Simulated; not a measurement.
**Co$_{2}$C: density, localisation and related maps**

Input

```
crystal:
  lattice:
    - [4.2276585697, 0.0, 0.0]
    - [0.0, 4.2091857487, 0.0]
    - [0.0, 0.0, 2.7834050206]
  atoms:
    - { symbol: Co, position: [0.7467292256, 0.6446717825, 0.0] }
    - { symbol: Co, position: [0.2467292256, 0.8553282175, 0.5] }
    - { symbol: Co, position: [0.2532707744, 0.3553282175, 0.0] }
    - { symbol: Co, position: [0.7532707744, 0.1446717825, 0.5] }
    - { symbol: C, position: [0.0, 0.0, 0.0] }
    - { symbol: C, position: [0.5, 0.5, 0.5] }
basis:
  ecutwfc: 420
kpoints:
  mp_grid: { grid: [8, 8, 12] }
hamiltonian:
  xc: pbesol
scf:
  occupations: { method: gaussian, width: 0.1 }
output:
  forces: true
  stress: true
  eigenvalues: true
  write_density: true
  write_potential: true
  elf: true
  volumetric_format: npy
relax:
  adjacent_minimum: "off"
  f_tol: 0.01
  max_steps: 30
  cell: { stress_tol: 0.1, fix: [volume] }
```

Launched as:

```sh
dft run input.yaml --threads 1 --pin off --max-ram 2560MiB --backend cpu --events-out ev --progress --plain --runs-dir out
```

Below, planes, directions and counts refer to the conventional cell (a = 4.20 Å, b = 4.23 Å, c = 2.78 Å, α = 90.00°, β = 90.00°, γ = 90.00°).

The fields are those of the run's last geometry, not of the input's.

Space group Pnnm; changed on purpose from its base cell (volume × 0.94, shape and atoms relaxed); computed pressure about 21 GPa in this cell; computed without spin polarisation.

Theory: DFT PBEsol, scalar-relativistic, plane waves, PAW.

In a PAW calculation such maps are meaningful between the atoms, not at the nuclei.

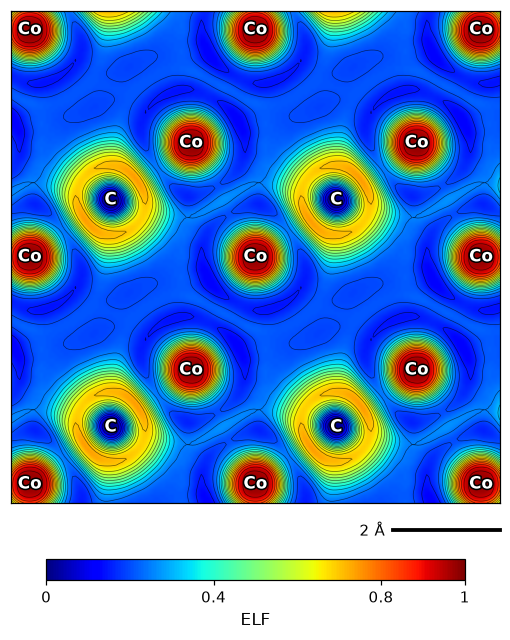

Figure 1. Electron localisation function on the (001) plane of the conventional cell.

**Interpret the plot.**

The plane passes through Co and C nuclei.
Co–C (1.84 Å): the ELF peaks at about 0.75 in the valence shell of C, 0.6 Å from its nucleus, and is about 0.35 at the midpoint.
The features right at Co lie inside the PAW spheres, where the map follows smoothed inner orbitals and isn't to be read closely.

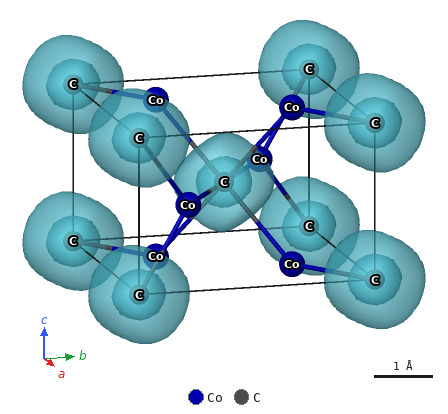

Figure 2. Isosurface of the electron localisation function at 0.6 (cyan), seen at an oblique angle. Only the valence region is drawn (cores and ρ < 0.01 e/Å³ removed). Sticks mark near contacts.

**What do the ELF domains correspond to?**

The ELF exceeds this value in two regions wrapped around C (the valence shell of each), counted in one cell of 6 atoms. Any copies at cell faces, edges or corners count once.

**Metal or insulator at this level of theory?**

It has no gap at the Fermi level in this calculation.

A run of the PBEsol fixed-volume relaxation behind this (6 atoms in its input) took 2.2 min of wall time on one thread of Arm Neoverse V2, with a peak memory of 0.56 GiB. The host was shared, and the program was a development build.
